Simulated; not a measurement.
## NbN: single-point calculation

- system: NbN (P6₃/mmc, 4 atoms in the cell)
- method: DFT, PBE, paw_fr, spin-orbit coupling

The structure derives from an entry of the Crystallography Open Database. The run did not end well. Figures and captions count atoms from 1; the log counts them from 0 in places.

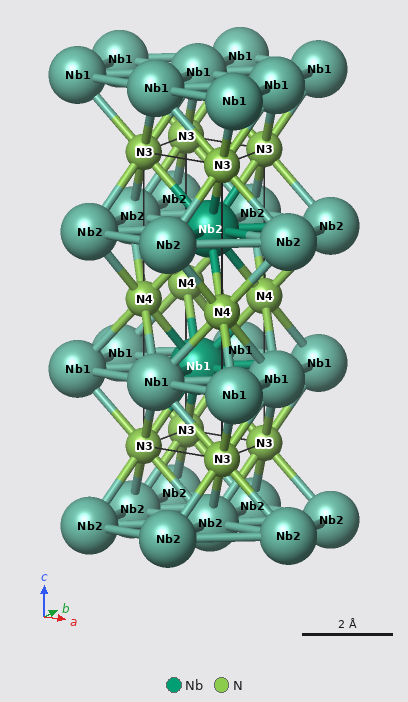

**Figure 1.** The structure as given in the input (ball-and-stick view of the cell of the calculation, seen slightly off an axis; neighbours outside the cell are drawn fainter; atoms are numbered from 1 in the order of the input).

### Input file
```yaml
crystal:
  lattice:
    - [2.7335060494, 0.0, 0.0]
    - [-1.3667530247, 2.3672856801, 0.0]
    - [0.0, 0.0, 6.6331409186]
  atoms:
    - { symbol: Nb, position: [0.3333333333, 0.6666666667, 0.25] }
    - { symbol: Nb, position: [0.6666666667, 0.3333333333, 0.75] }
    - { symbol: "N", position: [0.0, 0.0, 0.0] }
    - { symbol: "N", position: [0.0, 0.0, 0.5] }
basis:
  ecutwfc: 420
kpoints:
  mp_grid: { grid: [24, 24, 10] }
hamiltonian:
  xc: pbe
  pseudopotentials: { kind: paw_fr }
scf:
  occupations: { method: fermi_dirac, width: 0.2 }
  lower_state_search: light
output:
  forces: true
  eigenvalues: true
  stress: true
magnetization:
  noncollinear: true
  spin_orbit: true
```

Hardware: 1 thread of AMD EPYC (Zen 5), 64 GiB of memory available, shared host.

Run as:
```bash
dft run input.yaml --threads 1 --pin off --max-ram 2560MiB --backend cpu --events-out ev --progress --plain --runs-dir out
```

### Output
```
band count auto-derived: 46 (N_el = 36.0; filled up to band 36; 44 by the electrons, moments and atoms)
Engine: dft, x86_64-unknown-linux-gnu
Pseudopotentials: kind: paw_fr
Pseudopotential: Nb, paw_fr, valence charge 13, recommended cutoff 420 eV (normal), Nb.paw#standard-fr
Pseudopotential: N, paw_fr, valence charge 5, recommended cutoff 420 eV (normal), N.paw#standard-fr
Functional definition: PBE
  parameter kappa = 0.804
  parameter beta = 0.06672455060314922
  exchange = pbe_x(kappa = kappa, mu = beta*pi^2/3)
  correlation = pbe_c(beta = beta)
non-collinear run that drives no moment, with spin-orbit: no starting moment large enough to seed its density (crystal.atoms[].spin), no starting occupations that ask for one, no magnetisation constraint and no magnetic field, so the semilocal B_xc is pinned to zero
Crystal: 4 atoms, lattice volume = 42.923 Å³
Basis set: ecut = 420 eV, 845 PW (Γ), exchange–correlation on 40×40×90 points (8 copies of the dense FFT grid, shifted against one another)
Bands: 46, of which v1, the nominal top of the filled ones, is band 36 counted from 1 (35 counted from 0)
Symmetry: 24 space group operations + 24 with time reversal
Magnetic group: BNS 194.264 (UNI 1494), of the structure as read, at distance tolerance 3.5e-5 Å
k-points: 366 of 5760
Projection manifold: j_resolved (fully-relativistic pseudo-atomic orbitals)
Non-local potential: Nb, projectors of the file, l = 0: 3, l = 1: 4, l = 2: 4, l = 3: 2
Non-local potential: N, projectors of the file, l = 0: 2, l = 1: 4, l = 2: 2
PAW form: soft (Blöchl's): semilocal exchange-correlation on the pseudo side does not see the compensation charge
PAW one-centre angular grid: Nb, 590 points (default); XC on 64 Gauss nodes
PAW one-centre angular grid: N, 110 points (default); XC on 64 Gauss nodes
Initial density: superposition of atomic densities (chi_scale 0.1, normalization cell, long waves kept (reshape's long-wave potential 0.00 eV rms))
Initial wavefunctions: pseudopotential atomic-orbital guess
Functional: x = pbe(κ = 0.804, μ = 0.2195149727645171), c = pbe(β = 0.06672455060314922)
SCF iter   1: F=—  HF=-9876.975280 eV  |F-HF|=—  |Δ(HF+E_count)|=         —  Δρ=8.84e-2  dr2=3.79e0  dr2_m=0.00e0 (ungated)  ethr=3.10e-3  |M|=0.00e0 ∫|m|=0.00e0 μB  |m|>n=0.0e0 m-floor=0.0e0 τ_xc=0.0e0  β_m=0.30  ⟨swp⟩=4.9  Hψ=38989  notcnv=0
preconditioner: auto → none  [metal: Δε(μ)=0.012 eV  Ē_g=8.881 eV  σ=0.200 eV  W_gap=0.01  n_scr=4 (ndim 8)  ℏωp=25.3 eV  f_vac=0.000  D(μ)=0.72/eV (n_scr^D=2)  sad-step TF]
SCF iter   2: F=—  HF=-9876.401419 eV  |F-HF|=—  |Δ(HF+E_count)|=   5.74e-1  Δρ=5.38e-2  dr2=1.08e0  dr2_m=0.00e0 (ungated)  ethr=3.10e-3  |M|=0.00e0 ∫|m|=0.00e0 μB  |m|>n=0.0e0 m-floor=0.0e0 τ_xc=0.0e0  β_m=0.46  ⟨swp⟩=2.3  Hψ=14577  notcnv=0
SCF iter   3: F=—  HF=-9876.185606 eV  |F-HF|=—  |Δ(HF+E_count)|=   2.16e-1  Δρ=2.20e-2  dr2=1.94e-1  dr2_m=0.00e0 (ungated)  ethr=3.00e-3  |M|=0.00e0 ∫|m|=0.00e0 μB  |m|>n=0.0e0 m-floor=0.0e0 τ_xc=0.0e0  β_m=0.48  ⟨swp⟩=2.8  Hψ=15401  notcnv=0
SCF iter   4: F=—  HF=-9876.160617 eV  |F-HF|=—  |Δ(HF+E_count)|=   2.50e-2  Δρ=5.85e-3  dr2=6.49e-3  dr2_m=0.00e0 (ungated)  ethr=5.38e-4  |M|=0.00e0 ∫|m|=0.00e0 μB  |m|>n=0.0e0 m-floor=0.0e0 τ_xc=0.0e0  β_m=0.63  ⟨swp⟩=2.1  Hψ=11934  notcnv=0
SCF iter   5: F=—  HF=-9876.161293 eV  |F-HF|=—  |Δ(HF+E_count)|=   6.76e-4  Δρ=1.19e-3  dr2=8.43e-4  dr2_m=0.00e0 (ungated)  ethr=1.80e-5  |M|=0.00e0 ∫|m|=0.00e0 μB  |m|>n=0.0e0 m-floor=0.0e0 τ_xc=0.0e0  β_m=0.57  ⟨swp⟩=2.9  Hψ=16424  notcnv=0
SCF iter   6: F=—  HF=-9876.161176 eV  |F-HF|=—  |Δ(HF+E_count)|=   1.17e-4  Δρ=2.59e-4  dr2=2.48e-5  dr2_m=0.00e0 (ungated)  ethr=2.34e-6  |M|=0.00e0 ∫|m|=0.00e0 μB  |m|>n=0.0e0 m-floor=0.0e0 τ_xc=0.0e0  β_m=0.79  ⟨swp⟩=2.1  Hψ=10685  notcnv=0
SCF iter   7: F=—  HF=-9876.161179 eV  |F-HF|=—  |Δ(HF+E_count)|=   2.54e-6  Δρ=4.34e-5  dr2=8.02e-7  dr2_m=0.00e0 (ungated)  ethr=6.90e-8  |M|=0.00e0 ∫|m|=0.00e0 μB  |m|>n=0.0e0 m-floor=0.0e0 τ_xc=0.0e0  β_m=0.78  ⟨swp⟩=2.6  Hψ=15358  notcnv=0
```

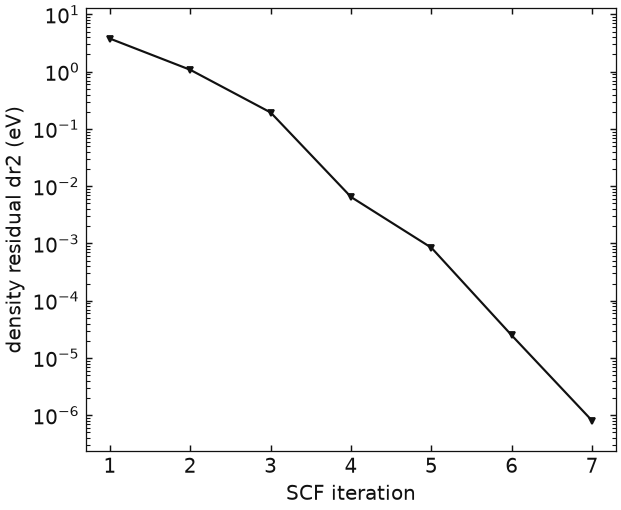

**Figure 2.** Convergence of the self-consistent field: density residual dr2 against the SCF iteration. The run ended after 7 iterations.

### Outcome

- outcome: stopped at the time limit
- space group (tolerance 0.01 Å): P6₃/mmc (194)
- wall time: 25 s
- peak memory: 1.2 GiB

### What went wrong

The run was cut off by its time limit, so the output is incomplete.
